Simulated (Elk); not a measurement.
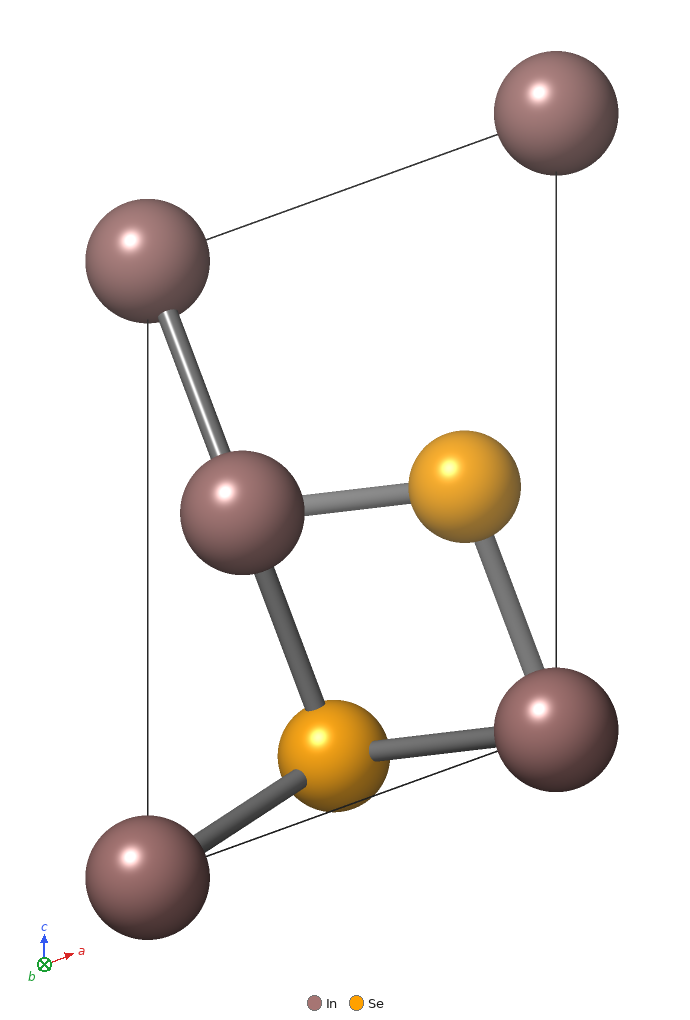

A ball-and-stick rendering, viewed along the b axis. The unit cell is outlined; an atom on or near a face, edge or corner is repeated at each equivalent position.

Cell constants: a = 4.11 Å, b = 4.63 Å, c = 6.20 Å, α = 70.23°, β = 71.21°, γ = 89.66°.

Bonding distances used: In–In up to 3.01 Å, In–Se up to 3.24 Å (cut-off distances).

The composition is InSe.

Question: Describe the environment of the Se atoms.

Answer: Each Se has three In in a trigonal pyramidal arrangement at about 2.6 to 2.8 Å.

Question: What extended units do the bonds make?

Answer: The bonds build InSe layers parallel to (010).

It derives from a structure as deposited in the Crystallography Open Database. The cell was then strained or its atoms displaced on purpose. It was run through Elk as a DFT input.

Timing: the Elk run behind this (4 atoms in its input) took 16 min on one thread of Arm Neoverse N1. The command was `OMP_NUM_THREADS=1 elk`. The host was shared, so the time is rough.
